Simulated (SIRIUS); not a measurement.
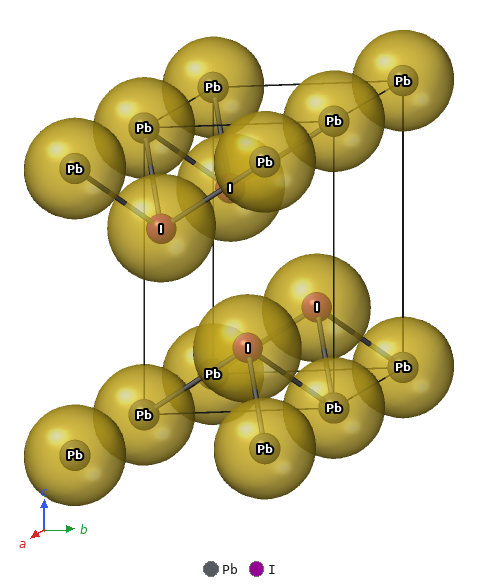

PbI₂. Isosurface of the electron density at 0.3 e/Å³ (yellow), seen slightly off an axis. Sticks mark near contacts.

Space group P-3m1.

These are results of Kohn-Sham DFT of a periodic cell, PBEsol, all-electron FP-LAPW in SIRIUS 7.12.0, not measurements.

```
Pb I
1.0
     4.55500    0.00000    0.00000
    -2.27750    3.94475    0.00000
     0.00000    0.00000    6.97700
Pb I
1 2
Direct
  0.00000 0.00000 0.00000
  0.66667 0.33333 0.73500
  0.33333 0.66667 0.26500
```

Question: Which contacts does the surface bridge?

Answer: At this value the density breaks into separate islands. It bridges none of the near contacts. It is pinched off along the sampled Pb–I (3.21 Å) contacts. On the grid the lowest density along these lines, outside the cores, is 0.2 e/Å³ (Pb–I, 3.21 Å).

Cost: a run of the PBEsol single point behind this (3 atoms in its input) took 7.1 min on one thread of Arm Neoverse N1. The host was shared with other jobs, which can slow a run.
